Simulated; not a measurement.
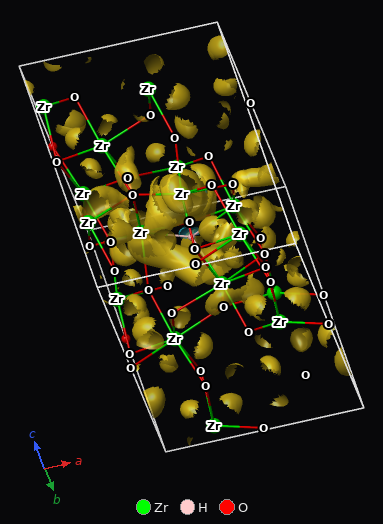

*H on an oxygen site in ZrO2 (48-site supercell, charge −1 at the neutral defect's positions). Change of density from the neutral defect, for each electron added, positive where density is gained: yellow surfaces at +0.004 and cyan ones at −0.004 1/Å³, in the supercell (defect at the centre) seen at an oblique angle (the regions close to the nuclei are left out). Cores are masked to 1.0 Å (Zr), 0.4 Å (H) and 0.6 Å (O).*

Host space group P2_1/c; k mesh 2×2×2, Gaussian smearing of 0.05 eV; spin-polarised; the charge is compensated by a uniform background, with no correction for the cell's size. Periodic copies of the defect are only 8.6 Å apart, so its states may overlap. The defect started at one place with small seeded moments; other sites and spin states weren't tried.

These are results of DFT PBE, scalar-relativistic, plane waves, PAW, not measurements.

Core electrons are frozen (PAW), so the fields are smoothed inside the atomic spheres.

Question: Does the defect hold the charge?

Answer: The map is the change of the whole density, so it holds the host's screening as well as the carrier: about 10 % of it stands above the even share that like atoms far from the site hold, and about 35 % lies on the 13 atoms within 3.0 Å of the site, out of 48.
- Shares are sums over atomic cells sized by the Bader volumes.
- The moment goes from 1.0 to 0.5 μB; a value that isn't whole means levels partly filled under the smearing.
- The charged cell has no gap at its Fermi level and the moment changes by less than the charge: the charge is exchanged largely with partly filled bands or levels, so in this small cell it isn't a clean charge state of the defect, whatever the isolated defect does.

Run times: 4.6 min (charged defect), 15 s (perfect supercell) and 3.6 min (neutral defect), on 4 threads of Intel(R) Xeon(R) Platinum 8259CL CPU @ 2.50GHz (Skylake/Cascade Lake), on a shared host.
